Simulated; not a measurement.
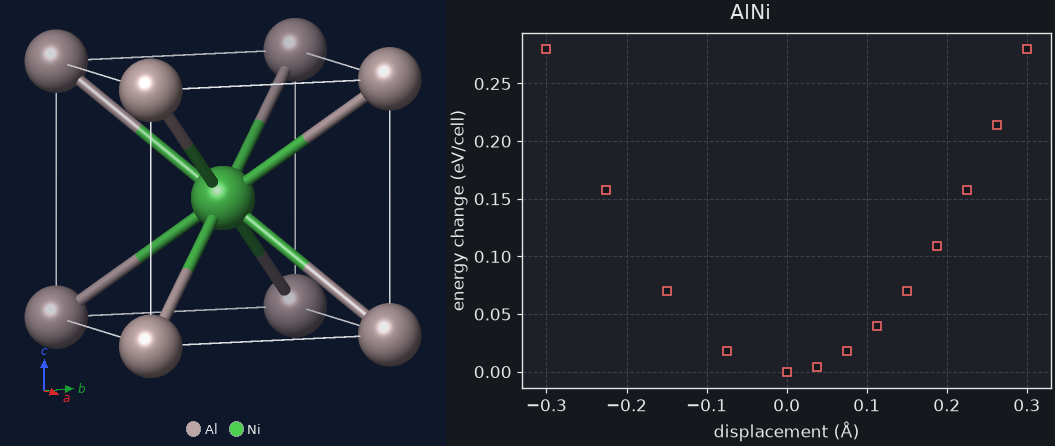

The figure shows the energy change against displacement for AlNi, space group P4/mmm (No. 123). The cell is drawn beside the plot.

The given structure:
```
CELL_PARAMETERS angstrom
2.02133 -2.02135 0.00000
2.02133 2.02135 0.00000
0.00000 0.00000 2.86941
ATOMIC_POSITIONS crystal
Al 0.00000 0.00000 0.00000
Ni 0.50000 0.50000 0.50000
```

How it was computed, with an electronic-structure code: all atoms of one element of a crystal moved along a line, all else fixed, by plane-wave density functional theory with PAW datasets, free energies less that of the undisturbed cell, pressure positive in compression; scalar-relativistic. Level: PBEsol, no spin polarisation.

- wave cutoff: 420 eV
- k mesh: 20×20×20
- occupations: Gaussian
- smearing width: 0.15 eV
- k shift: (0, 0, 0) (mesh steps)
- start: relaxed
- moved element: Al
- direction: (0, 0, 1) (Cartesian unit vector)

The points at displacement −0.225, −0.075, 0.15 and 0.3 follow from computed ones by symmetry.

From this curve and the settings, what does the calculation give for the force along the direction (sum over moved atoms) and pressure at the same points?

The force along the direction (sum over moved atoms) falls from 1.86 eV/Å at displacement −0.3000 Å to −1.86 eV/Å at 0.3000 Å, and changes sign near 0.000 Å. The pressure goes from 6.173 GPa at displacement −0.3000 Å to 6.173 GPa at 0.3000 Å, not monotonically, with a low of 0.017 GPa at 0.0000 Å.

```tsv
displacement (Å)	force along the direction (sum over moved atoms) (eV/Å)	pressure (GPa)
-0.3000	1.86	6.173
-0.2250	1.40	3.518
-0.1500	0.93	1.585
-0.0750	0.47	0.411
0.0000	0.00	0.017
0.0375	-0.23	0.116
0.0750	-0.47	0.411
0.1125	-0.70	0.901
0.1500	-0.93	1.585
0.1875	-1.17	2.459
0.2250	-1.40	3.518
0.2625	-1.63	4.758
0.3000	-1.86	6.173
```

Caveats: no spin polarisation, a magnetic state may lie lower.

Run times: 9 of the runs behind this (PBEsol single point; inputs of 2 atoms) took 9.7 to 21 s of wall time each (median 15 s), on one thread of Intel Xeon 6975P-C (Granite Rapids). Launch command: `dft run input.yaml --threads 1 --pin off --max-ram 2560MiB --backend cpu --events-out ev --progress --plain --runs-dir out`. The hosts were shared, and the program was a development build.
